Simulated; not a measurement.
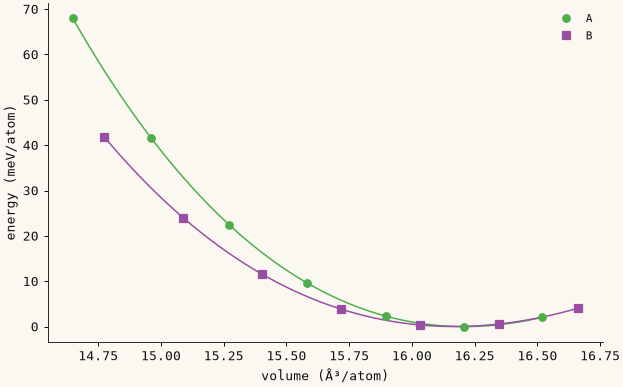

The figure compares two calculations of the energy against volume, each curve from its own zero. The first is for ZnAg, space group Pm-3m (No. 221).

The cell holds 2 atoms.

How it was computed, with an electronic-structure code: all-electron LAPW DFT, no spin polarisation; energies at scaled volumes of the given cell, shape and fractions fixed, counted from the fit's minimum, third-order Birch-Murnaghan fit. Level: PBE.

k mesh 8×8×8; occupations Fermi–Dirac; smearing width 0.05 eV; potentials all electron LAPW, scalar relativistic; program settings basis error eV/atom 0.0005.

In the second, Ag is replaced by Au on all its sites, which gives ZnAu in the same structure.

Which of A and B is the second calculation, and what did the change do?

Answer. A. The equilibrium volume hardly changes (16.17 and 16.21 Å³/atom) and the bulk modulus rises from 91.8 to 116.5 GPa (+27 %).

For ZnAu, limits of the calculation: spin-orbit coupling left out, heavy elements.

V0 and the bulk modulus come from third-order Birch–Murnaghan fits.

Of two timed runs behind this (PBE equation of state; inputs of 2 atoms), the shorter needed 53 s of wall time and the longer 86 s, on one thread of Intel Xeon 6975P-C (Granite Rapids) or Intel Xeon Platinum 8488C (Sapphire Rapids). The hosts were shared, and the program was a development build.
